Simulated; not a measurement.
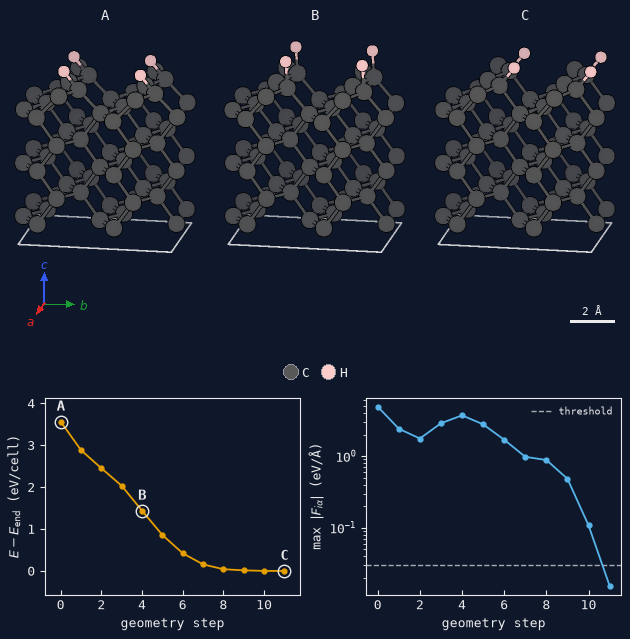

Frames of a constrained relaxation of a slab of composition HC12 (cut from the Fd-3m phase), marked on the history of the run. A ball-and-stick model of the 2 × 2 repeat of the cell, outlined in the plane, without the vacuum, seen slightly off an axis.

Case: H put at a bridge C-C site. The slab is the (1 1 0) face of C with H on it. 6 atoms are held fixed.

Level of theory: DFT PBEsol, scalar-relativistic, plane waves, PAW. Set-up: plane-wave cutoff 420 eV; k-point mesh 11 × 8 × 1; occupations gaussian; smearing width 0.05 eV; collinear spin; dipole correction; atoms relaxed in a fixed cell; force threshold 0.03 eV/Å; at most 70 steps.

Question: What happens along the run?

Answer: The largest move is that of the H atom, 1.43 Å at 80° to the normal (+c side). By element the largest moves are H 1.43 Å, C 0.21 Å. The cell stays as it was. Some distances before and after: C–C 1.473 → 1.595 Å, C–C 1.428 → 1.481 Å, C–C 1.588 → 1.539 Å, C–C 1.500 → 1.530 Å. Bond angles that change, for instance: C–C–H 174.6° → 105.8°, C–C–H 72.6° → 112.5°, C–C–C 100.0° → 107.9°. The energy falls by 3.563 eV per cell of the calculation in 11 geometry steps. Largest force component left free by the constraints: 4.9 eV/Å at the start, 0.015 eV/Å at the end. The program noted that the starting moments weren't kept. From step 0 to 4: the H atom moves most (0.74 Å), energy −2.126 eV per cell of the calculation. From step 4 to 11: the H atom moves most (0.90 Å), energy −1.437 eV per cell of the calculation.

```
step  E − E(0), meV/atom  largest force component, eV/Å
   0                0.00                         4.9006
   1              -52.34                         2.4119
   2              -85.57                         1.7604
   3             -117.76                         2.8791
   4             -163.54                         3.7113
   5             -208.17                         2.7774
   6             -241.63                         1.6914
   7             -262.02                         0.9767
   8             -270.89                         0.8819
   9             -272.97                         0.4810
  10             -274.03                         0.1075
  11             -274.06                         0.0154
```

Limits of the set-up: the periodic images lie only 2.5 Å apart, so the values are limited by the cell's size.

Time and hardware: the PBEsol relaxation behind this (13 atoms in its input) needed 12 min of wall time on one thread of Intel Xeon Platinum 8259CL (Skylake/Cascade Lake), with a peak memory of 0.8 GiB. The command was `dft run input.yaml --threads 1 --pin off --max-ram 2560MiB --backend cpu --events-out ev --progress --plain --runs-dir out`. The host was shared with other jobs. The program was a development build.
